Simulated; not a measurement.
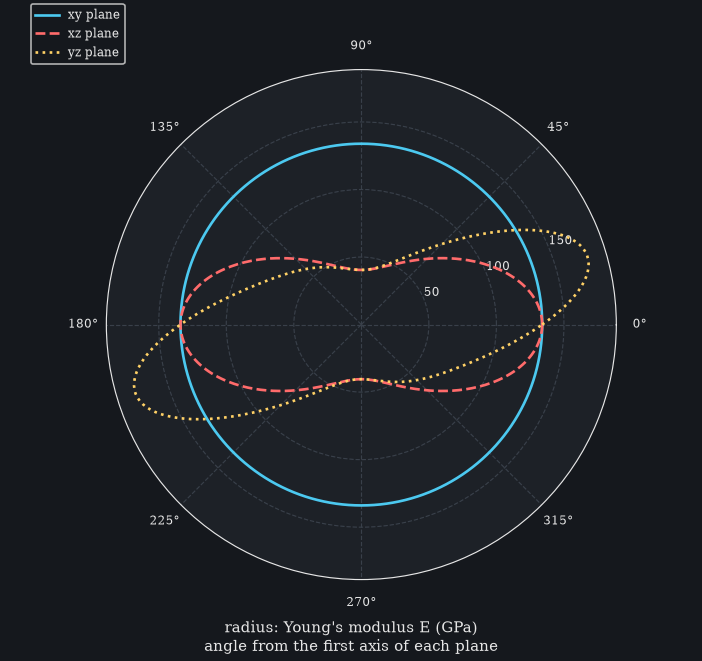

The plot gives the computed Young's modulus as a function of direction in the xy, xz and yz planes.

Calculation: elastic stress-strain coefficients at zero temperature from small strains of the given cell, Voigt order xx yy zz yz xz xy, Cartesian axes of the cell vectors; plane waves with PAW datasets, Γ-centred k mesh. Level: PBEsol, no spin polarisation.

> For which of these solids was it computed?
A. Sr₂SnO₄, I4/mmm (No. 139), 14.7 Å³/atom, ions relaxed
B. PtSe₂, P-3m1 (No. 164), 19.8 Å³/atom, ions relaxed
C. BP, F-43m (No. 216), 11.5 Å³/atom, ions relaxed
D. Ba₂N, R-3m (No. 166), 33.2 Å³/atom, ions relaxed

B, PtSe₂: E along x, y, z: 134, 134, 40.4 GPa. The others give: Ba₂N, E along x, y, z: 40.6, 40.6, 29.4 GPa; BP, E along x, y, z: 316, 316, 316 GPa; Sr₂SnO₄, E along x, y, z: 201, 201, 199 GPa.

For BP, limits of the calculation: a crossing between the sampled k points may be missed.

For Ba₂N, limits of the calculation: metal sensitive to the k mesh; no spin polarisation, a magnetic state may lie lower.

For PtSe₂, limits of the calculation: metal sensitive to the k mesh.

Cost: 4 timed runs behind this (PBEsol elastic-constant; inputs of 2 to 7 atoms) took 50 s to 12 min of wall time each, on 1 to 2 threads of various AMD EPYC, Arm Neoverse and Intel Xeon processors. The hosts were shared, so the times are rough. The program was a development build.
